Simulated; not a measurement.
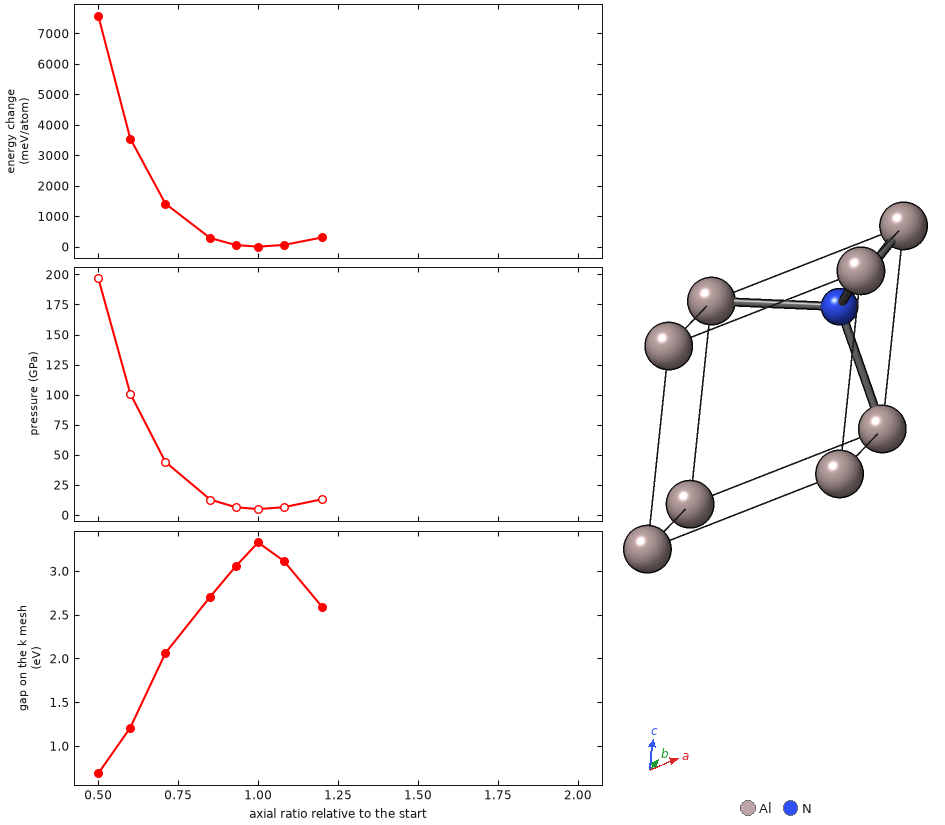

Plotted: energy change, pressure and gap on the k mesh against relative axial ratio for AlN, space group F-43m (No. 216). The cell is drawn beside the plot.

The given structure:
```xyz
2
Lattice="0.0000 2.1840 2.1840 2.1840 0.0000 2.1840 2.1840 2.1840 0.0000" Properties=species:S:1:pos:R:3 pbc="T T T"
Al    0.0000    0.0000    0.0000
N     3.2760    3.2760    3.2760
```

Computed with an electronic-structure code: deformation of a crystal at fixed volume, lengths along the axis scaled against those across it, fractional coordinates fixed, by plane-wave density functional theory with PAW datasets, free energies less that of the undisturbed cell, pressure positive in compression; scalar-relativistic. Level: PBE, no spin polarisation.

| setting | value |
| --- | --- |
| wave cutoff | 420 eV |
| k mesh | 10×10×10 |
| occupations | Gaussian |
| smearing width | 0.05 eV |
| k shift | (0, 0, 0) (mesh steps) |
| start | as given |
| path | trigonal |
| axis direction | (0.5774, 0.5774, 0.5774) (Cartesian unit vector) |

The points at relative axial ratio 1.41, 1.70 and 2.00 are left out of the plot. What values does the calculation give there?

```tsv
axial ratio relative to the start	energy change (meV/atom)	pressure (GPa)	gap on the k mesh (eV)
1.41	996	31	0.000
1.70	2056	57	0.000
2.00	2928	76	0.000
```

Limits of the calculation: atoms far too close at some points of the scan; gap closes along the scan on a mesh chosen for the insulator; no spin polarisation, a magnetic state may lie lower; reference crystal is not relaxed.

Cost: 11 of the runs behind this (PBE single point; inputs of 2 atoms) took 0.55 to 3.7 s of wall time each (median 2.6 s), on one thread of Arm Neoverse V1 or Intel Xeon 6975P-C (Granite Rapids). Launch command: `dft run input.yaml --threads 1 --pin off --max-ram 2560MiB --backend cpu --events-out ev --progress --plain --runs-dir out`. The hosts were shared, and the program was a development build.
